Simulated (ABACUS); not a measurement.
# Geometry relaxation of Al (part 1 of 3)

- system: Al (Fm-3m, 1 atom in the cell)
- method: Kohn-Sham DFT of a periodic cell, SCAN, SG15 ONCV 1.2 PBE, no spin polarisation (ABACUS 3.10.1)

The structure derives from an entry of the Crystallography Open Database.

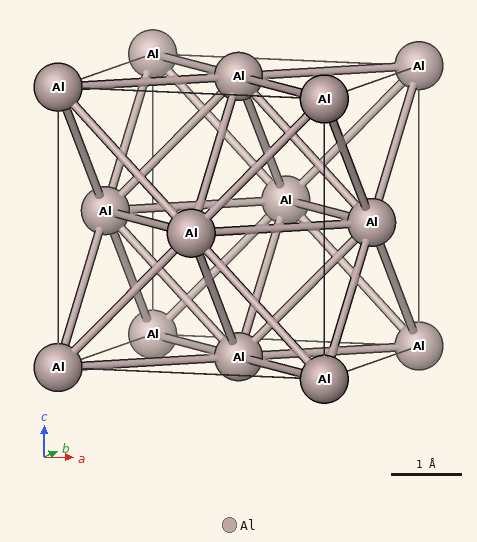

The starting structure (ball-and-stick view of the cell 4 times as large as that of the calculation, set on its symmetry axes, seen slightly off an axis). Near neighbours in the crystal (not all of them lie inside the picture): Al has 12 Al at 2.86 Å.

## Input file
```
INPUT_PARAMETERS
suffix              Al
calculation         cell-relax
basis_type          pw
pseudo_dir          ./
symmetry            1
dft_functional      scan
ecutwfc             69
pseudo_rcut         10
nspin               1
nbands              10
ks_solver           dav
smearing_method     fd
smearing_sigma      0.00367493
scf_thr             1e-08
scf_nmax            100
mixing_type         broyden
mixing_beta         0.7
cal_force           1
cal_stress          1
mixing_tau          1
relax_nmax          60
force_thr_ev        0.01
relax_method        cg
out_stru            1
stress_thr          0.2
kpar                4
```

## File STRU
```
ATOMIC_SPECIES
Al 26.9815 Al_ONCV_PBE-1.2.upf

LATTICE_CONSTANT
1.8897261246

LATTICE_VECTORS
0.0000000000 2.0248050000 2.0248050000
2.0248050000 0.0000000000 2.0248050000
2.0248050000 2.0248050000 0.0000000000

ATOMIC_POSITIONS
Direct

Al
0.0
1
0.0000000000 0.0000000000 0.0000000000 1 1 1
```

## File KPT
```
K_POINTS
0
Gamma
7 7 7 0 0 0
```

Machine: 4 threads of Intel Xeon @ 2.50GHz (Skylake/Cascade Lake), 16 GiB of memory available, shared host.

Launch command:
```bash
OMP_NUM_THREADS=1 mpirun -np 4 abacus > log
```

## What the program printed
```
ABACUS v3.10.1

               Atomic-orbital Based Ab-initio Computation at UStc

 ------------------------------------------------------------------------------------

 READING GENERAL INFORMATION
                           global_out_dir = OUT.Al/
                           global_in_card = INPUT
                               pseudo_dir = ./
                              orbital_dir =
                                    DSIZE = 4
                                    GSIZE = 1

 READING UNITCELL INFORMATION
                                    ntype = 1
                  lattice constant (Bohr) = 1.88973
              lattice constant (Angstrom) = 1

 READING ATOM TYPE 1
                               atom label = Al
                      L=0, number of zeta = 1
                      L=1, number of zeta = 1
                      L=2, number of zeta = 1
             number of atom for this type = 1

                        TOTAL ATOM NUMBER = 1
DIRECT COORDINATES
    atom                   x                   y                   z     mag                  vx                  vy                  vz
taud_Al1            0.0000000000        0.0000000000        0.0000000000  0.0000        0.0000000000        0.0000000000        0.0000000000

                          Volume (Bohr^3) = 112.041
                             Volume (A^3) = 16.6027

 Lattice vectors: (Cartesian coordinate: in unit of a_0)
                   +0            +2.02481            +2.02481
             +2.02481                  +0            +2.02481
             +2.02481            +2.02481                  +0
 Reciprocal vectors: (Cartesian coordinate: in unit of 2 pi/a_0)
            -0.246937           +0.246937           +0.246937
            +0.246937           -0.246937           +0.246937
            +0.246937           +0.246937           -0.246937
 The esolver type has been set to : ksdft_pw

                PAO radial cut off (Bohr) = 10

 Read in pseudopotential file is Al_ONCV_PBE-1.2.upf
                     pseudopotential type = NC
          exchange-correlation functional = PBE
                 nonlocal core correction = 0
                        valence electrons = 11
                                     lmax = 1
                           number of zeta = 0
                     number of projectors = 4
                           L of projector = 0
                           L of projector = 0
                           L of projector = 1
                           L of projector = 1
 XC functional updated to : scan
          exchange-correlation functional = SCAN
     initial pseudo atomic orbital number = 0

 SETUP THE ELECTRONS NUMBER
            electron number of element Al = 11
      total electron number of element Al = 11
            AUTOSET number of electrons:  = 11
                           occupied bands = 6
                                   NBANDS = 10
                                   NLOCAL = 9

%%%%%%%%%%%%%%%%%%%%%%%%%%%%%%%%%%%%%%%%%%%%%%%%%%%%%%%%%%%%%%%%%%%%%%%%%%%%%%%%%%%%%%%%%%%%%%%%%%%%%%%%%%
 Warning: the number of valence electrons in pseudopotential > 3 for Al: [Ne] 3s2 3p1
 Pseudopotentials with additional electrons can yield (more) accurate outcomes, but may be less efficient.
 If you're confident that your chosen pseudopotential is appropriate, you can safely ignore this warning.
%%%%%%%%%%%%%%%%%%%%%%%%%%%%%%%%%%%%%%%%%%%%%%%%%%%%%%%%%%%%%%%%%%%%%%%%%%%%%%%%%%%%%%%%%%%%%%%%%%%%%%%%%%

 SETUP THE PLANE WAVE BASIS
 energy cutoff for charge/potential (unit:Ry) = 276
            fft grid for charge/potential = [ 30, 30, 30 ]
                        fft grid division = [ 1, 1, 1 ]
        big fft grid for charge/potential = [ 30, 30, 30 ]
                                     nbxx = 27000
                                     nrxx = 27000

 SETUP PLANE WAVES FOR CHARGE/POTENTIAL
                    number of plane waves = 8657
                         number of sticks = 559

 PARALLEL PW FOR CHARGE/POTENTIAL
     PROC   COLUMNS(POT)             PW
        1            559           8657
 --------------- sum -------------------
        1            559           8657
                            number of |g| = 139
                                  max |g| = 24.879
                                  min |g| = 0

----------- Double Check Mixing Parameters Begin ------------
mixing_type: broyden
mixing_beta: 0.7
mixing_gg0: 1
mixing_gg0_min: 0.1
mixing_ndim: 8
----------- Double Check Mixing Parameters End ------------

 LATTICE VECTORS: (CARTESIAN COORDINATE: IN UNIT OF A0)
                   +0            +2.02481            +2.02481
             +2.02481                  +0            +2.02481
             +2.02481            +2.02481                  +0
                       right hand lattice = 1
                                   NORM_A = 2.86351
                                   NORM_B = 2.86351
                                   NORM_C = 2.86351
                           ALPHA (DEGREE) = 60
                           BETA  (DEGREE) = 60
                           GAMMA (DEGREE) = 60

 The lattice vectors have been changed (STRU_SIMPLE.cif)

(for optimal symmetric configuration:)
                             BRAVAIS TYPE = 3
                     BRAVAIS LATTICE NAME = 03. Cubic F (face-centered)
                                    ibrav = 3
                                    IBRAV = 3
                                  BRAVAIS = FACE CENTERED CUBIC
                       LATTICE CONSTANT A = 4.04961
Original cell was already a primitive cell.
                        ROTATION MATRICES = 48
              PURE POINT GROUP OPERATIONS = 48
                   SPACE GROUP OPERATIONS = 48
                              POINT GROUP = O_h
               POINT GROUP IN SPACE GROUP = O_h

 SETUP K-POINTS
                                    nspin = 1
                   Input type of k points = Monkhorst-Pack(Gamma)
                                   nkstot = 343
                       right hand lattice = 1
(for reciprocal lattice: )
                             BRAVAIS TYPE = 2
                     BRAVAIS LATTICE NAME = 02. Cubic I (body-centered)
                                    ibrav = 2
                       right hand lattice = 1
(for k-lattice: )
                             BRAVAIS TYPE = 2
                     BRAVAIS LATTICE NAME = 02. Cubic I (body-centered)
                                    ibrav = 2
                       right hand lattice = 1
                        ROTATION MATRICES = 48
                               nkstot_ibz = 20
K-POINTS REDUCTION ACCORDING TO SYMMETRY
     IBZ    DIRECT_X    DIRECT_Y    DIRECT_Z  WEIGHT  ibz2bz
       1  0.00000000  0.00000000  0.00000000  0.0029       0
       2  0.14285714  0.14285714  0.14285714  0.0233       1
       3  0.28571429  0.28571429  0.28571429  0.0233       2
       4  0.42857143  0.42857143  0.42857143  0.0233       3
       5  0.14285714  0.14285714  0.00000000  0.0175       8
       6  0.28571429  0.14285714  0.28571429  0.0700       9
       7  0.42857143  0.28571429  0.42857143  0.0700      10
       8 -0.42857143  0.42857143  0.42857143  0.0700      11
       9  0.42857143  0.28571429  0.28571429  0.0700      12
      10  0.28571429  0.14285714  0.14285714  0.0350      13
      11  0.28571429  0.28571429  0.00000000  0.0175      16
      12  0.42857143  0.42857143  0.14285714  0.0700      17
      13 -0.28571429  0.42857143  0.42857143  0.0700      18
      14 -0.42857143  0.28571429  0.28571429  0.0350      19
      15  0.42857143  0.42857143  0.00000000  0.0175      24
      16 -0.14285714  0.42857143  0.42857143  0.0350      25
      17  0.42857143  0.28571429  0.14285714  0.0700      66
      18 -0.42857143  0.42857143  0.28571429  0.1399      67
      19 -0.42857143  0.42857143  0.14285714  0.0700      74
      20 -0.28571429  0.42857143  0.28571429  0.0700      75

                               nkstot now = 20
[... K-POINTS DIRECT COORDINATES: 20 rows ...]

           k-point number in this process = 5
       minimum distributed K point number = 5
[... stars of the k points ...]

[... K-POINTS CARTESIAN COORDINATES: 5 rows ...]

[... K-POINTS DIRECT COORDINATES: 5 rows ...]

 SETUP PLANE WAVES FOR WAVE FUNCTIONS
     energy cutoff for wavefunc (unit:Ry) = 69
              fft grid for wave functions = [ 30, 30, 30 ]
                    number of plane waves = 1363
                         number of sticks = 163

 PARALLEL PW FOR WAVE FUNCTIONS
     PROC   COLUMNS(POT)             PW
        1            163           1363
 --------------- sum -------------------
        1            163           1363

 SETUP NONLOCAL PSEUDOPOTENTIALS IN PLANE WAVE BASIS
 Al non-local projectors:
 projector 1 L=0
 projector 2 L=0
 projector 3 L=1
 projector 4 L=1
      TOTAL NUMBER OF NONLOCAL PROJECTORS = 8

 Init Non-Local PseudoPotential table :
 Init Non-Local-Pseudopotential done.

                                     npwx = 1089

 -------------------------------------------
 STEP OF RELAXATION : 1
 -------------------------------------------
                                 init_chg = atomic

 PW ALGORITHM --------------- ION=   1  ELEC=   1--------------------------------
 Notice: Threshold on eigenvalues was too large.
 hsover_error=0.11 > DRHO=0.0218229
 Origin diag ethr = 0.01
 New diag ethr = 0.00019839

 Density error is 0.0217020706176
                          Error Threshold = 0.000198389642748
----------------------------------------------------------
     Energy           Rydberg                 eV
----------------------------------------------------------
 E_KohnSham     -138.3977667932      -1882.9982188628
 E_Harris       -139.5207033832      -1898.2765549795
 E_Fermi        0.8134000580         11.0668755429
----------------------------------------------------------

 PW ALGORITHM --------------- ION=   1  ELEC=   2--------------------------------

 Density error is 0.00317445203331
                          Error Threshold = 0.000197291551069
----------------------------------------------------------
     Energy           Rydberg                 eV
----------------------------------------------------------
 E_KohnSham     -138.4279078149      -1883.4083085014
 E_Harris       -138.5641439833      -1885.2618966656
 E_Fermi        0.8250408590         11.2252567647
----------------------------------------------------------

 PW ALGORITHM --------------- ION=   1  ELEC=   3--------------------------------

 Density error is 0.000453426729662
                          Error Threshold = 2.88586548482e-05
----------------------------------------------------------
     Energy           Rydberg                 eV
----------------------------------------------------------
 E_KohnSham     -138.4337494504      -1883.4877880304
 E_Harris       -138.4920277746      -1884.2807053083
 E_Fermi        0.8204359921         11.1626043371
----------------------------------------------------------

 PW ALGORITHM --------------- ION=   1  ELEC=   4--------------------------------

 Density error is 1.97981800778e-05
                          Error Threshold = 4.12206117874e-06
----------------------------------------------------------
     Energy           Rydberg                 eV
----------------------------------------------------------
 E_KohnSham     -138.4341130332      -1883.4927348281
 E_Harris       -138.4141091767      -1883.2205683970
 E_Fermi        0.8166400967         11.1109585303
----------------------------------------------------------

 PW ALGORITHM --------------- ION=   1  ELEC=   5--------------------------------

 Density error is 1.05561372489e-05
                          Error Threshold = 1.79983455252e-07
----------------------------------------------------------
     Energy           Rydberg                 eV
----------------------------------------------------------
 E_KohnSham     -138.4341250071      -1883.4928977407
 E_Harris       -138.4286473597      -1883.4183705252
 E_Fermi        0.8169000816         11.1144958058
----------------------------------------------------------

 PW ALGORITHM --------------- ION=   1  ELEC=   6--------------------------------

 Density error is 1.07739510258e-06
                          Error Threshold = 9.59648840812e-08
----------------------------------------------------------
     Energy           Rydberg                 eV
----------------------------------------------------------
 E_KohnSham     -138.4342103214      -1883.4940585015
 E_Harris       -138.4347232513      -1883.5010372714
 E_Fermi        0.8167536013         11.1125028395
----------------------------------------------------------

 PW ALGORITHM --------------- ION=   1  ELEC=   7--------------------------------

 Density error is 1.23574286676e-07
                          Error Threshold = 9.79450093256e-09
----------------------------------------------------------
     Energy           Rydberg                 eV
----------------------------------------------------------
 E_KohnSham     -138.4342106145      -1883.4940624892
 E_Harris       -138.4337448834      -1883.4877258926
 E_Fermi        0.8169105473         11.1146381997
----------------------------------------------------------

 PW ALGORITHM --------------- ION=   1  ELEC=   8--------------------------------

 Density error is 4.982573167e-08
                          Error Threshold = 1.12340260615e-09
----------------------------------------------------------
     Energy           Rydberg                 eV
----------------------------------------------------------
 E_KohnSham     -138.4342115520      -1883.4940752445
 E_Harris       -138.4336878305      -1883.4869496485
 E_Fermi        0.8169098658         11.1146289269
----------------------------------------------------------

 PW ALGORITHM --------------- ION=   1  ELEC=   9--------------------------------

 Density error is 1.99839626223e-09
                          Error Threshold = 4.52961197e-10
----------------------------------------------------------
     Energy           Rydberg                 eV
----------------------------------------------------------
 E_KohnSham     -138.4342117371      -1883.4940777624
 E_KS(sigma->0) -138.4340717961      -1883.4921737682
 E_Harris       -138.4343108224      -1883.4954258881
 E_band         -37.2182278883       -506.3799687440
 E_one_elec     -84.7708193785       -1153.3661676763
 E_Hartree      34.5093701803        469.5240688439
 E_xc           -15.6788974719       -213.3223439758
 E_Ewald        -72.4935851851       -986.3258269659
 E_entropy(-TS) -0.0002798819        -0.0038079883
 E_descf        0.0000000000         0.0000000000
 E_exx          0.0000000000         0.0000000000
 E_Fermi        0.8169239545         11.1148206143
```

The SCAN cell relaxation behind this took 32 s of wall time on 4 MPI ranks of Intel Xeon Platinum 8259CL (Skylake/Cascade Lake). The machine was shared, so the time is rough.
